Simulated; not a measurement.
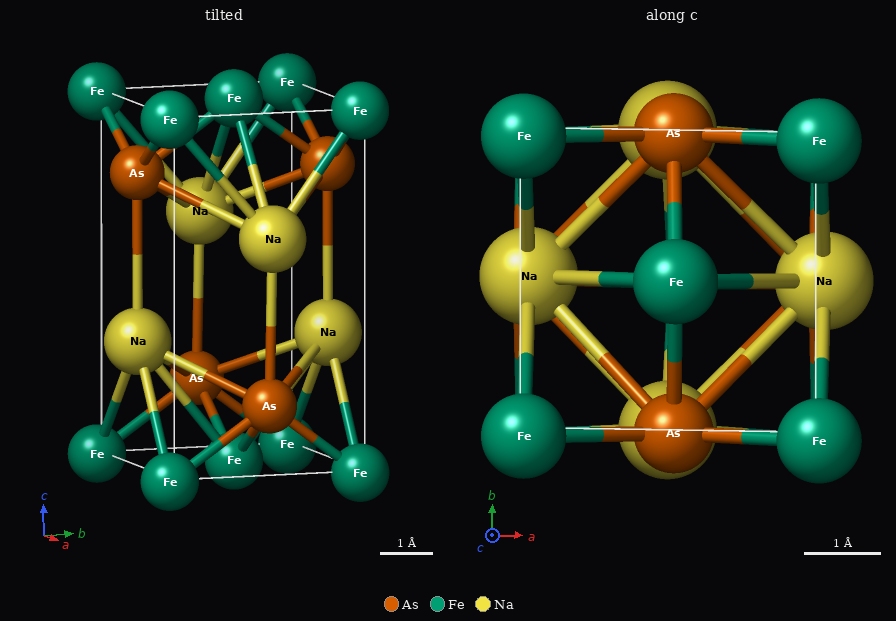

View slightly off an axis and along the c axis, drawn as a ball-and-stick model. One unit cell is framed, with atoms on its boundary repeated. Cell: a = 3.90 Å, b = 3.96 Å, c = 7.06 Å, α = 90.70°, β = 90.08°, γ = 90.92°.

Origin of the cell: a structure listed in the Materials Project. The cell was then strained or its atoms displaced on purpose. An electronic-structure calculation with the program was run on it.

Give a description of the structure.

The formula is NaFeAs. All rotations and mirrors are lost; the group is P1. It is a distorted form of a primitive tetragonal structure, space group P4/nmm (No. 129) within 0.25 Å: PbFCl type. In the cell are 2 Na, 2 Fe, 2 As, which makes 2 formula units. Each As atom has five Na and four Fe (about 2.9 to 3.3 Å to Na, 2.3 to 2.5 Å to Fe) around it. Each Na has five As and four Fe (about 2.9 to 3.3 Å to As, 3.0 to 3.2 Å to Fe). Some metal-metal contacts may not be counted. With all bonds counted the structure is a three-dimensional framework. Leaving out the bonds to Na, what remains is FeAs layers parallel to (001).

All computed values are from DFT PBE, scalar-relativistic, plane waves, PAW. Settings: a basis cut at 420 eV, 8×8×4 k-mesh, Gaussian smearing of 0.05 eV, collinear spins.

Which atoms carry magnetic moments in this run, and how do they order?

The state reached is antiferromagnetic. Sizes: Fe 1.6 μB; net moment 0.0 μB in the run's cell of 6 atoms.

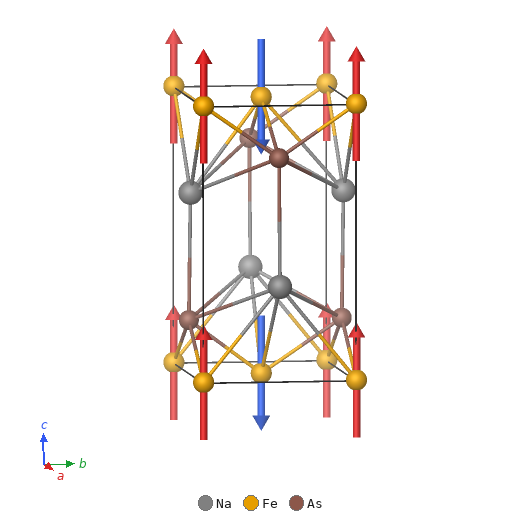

Site moments above 0.25 μB as arrows, small induced ones on non-metal atoms left out (red along the largest or up, blue against, purple across). The run's cell of 6 atoms is drawn, so axes and origin can differ from the first picture.

Does it come out as a metal, or with a gap?

No gap: in this calculation bands cross the Fermi level.

Can this geometry be taken as optimised?

No. The largest force is 1.06 eV/Å. The pressure is 1.0 GPa, so the cell would expand. The stress isn't hydrostatic: its largest component is 2.2 GPa in size.

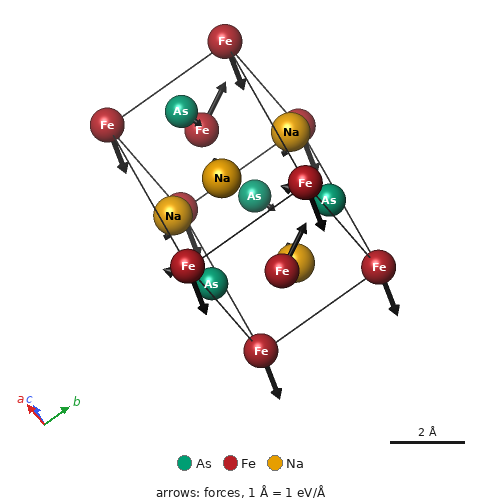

The forces as arrows. The run's cell of 6 atoms is drawn, so axes and origin can differ from the first picture.

The PBE single point behind this (6 atoms in its input) took 74 s of wall time on 4 threads of Arm Neoverse V2, with a peak memory of 1.1 GiB. Command: `dft run input.yaml --threads 4 --pin off --max-ram 7168MiB --backend cpu --events-out ev --progress --plain --runs-dir out`. The host was shared with other jobs. The program was a development build.
